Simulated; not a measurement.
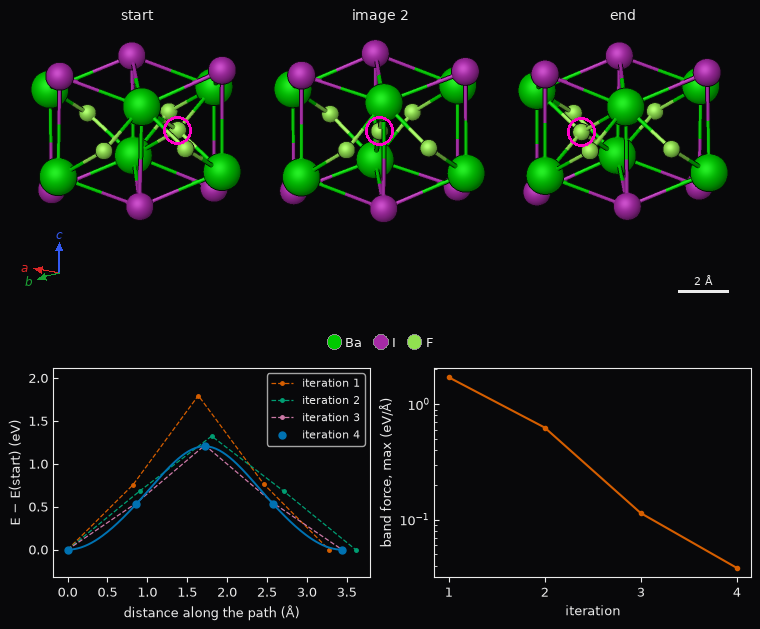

A search for the minimum-energy path of a defect cell of composition Ba$_{8}$I$_{8}$F$_{7}$ with an F vacancy (23 atoms in the cell) by the nudged elastic band. Images are numbered from 0 (start) to 4 (end). The plot follows the band through its iterations. The picture is a ball-and-stick view of the atoms within 4.7 Å of the middle of the path, seen from a free direction. The moving atom is ringed, with any periodic copies. Bonds to atoms that aren't drawn are left out.

These are results of DFT, PAW plane waves, PBE, not measurements. Run with plane-wave cutoff 420 eV; k-point mesh 2 × 2 × 2; Fermi-Dirac smearing 0.05 eV; 3 movable images; climbing image; force threshold 0.1 eV/Å; iteration limit 40.

Question: How did the profile develop, and is the result final?

Answer: The run is converged, with reservations. The band converged in 4 iterations. The largest component of the band force went from 1.7 to 0.038 eV/Å. The climbing image converged on the top of the path. Its curvatures weren't checked. The force threshold of 0.1 eV/Å is loose, so the barrier is approximate. The first iteration put the highest image at 1.80 eV. The two ends have nearly the same energy, and the highest point, image 2, lies 1.21 eV above the start.

Limits of the set-up: the cell has an odd number of electrons but was run without spin polarisation; the k-point mesh may be coarse for a cell with partly filled bands; the periodic images lie only 8.0 Å apart, so the values are limited by the cell's size.

Run time: the run behind this (23 atoms in its input) took 4.3 min on 4 threads of Intel Xeon 6975P-C (Granite Rapids), with a peak memory of 4.1 GiB. The command was `dft run input.yaml --threads 4 --pin off --max-ram 8192MiB --backend cpu --events-out ev --progress --plain --runs-dir out`. The host was shared with other jobs. The program was a development build.
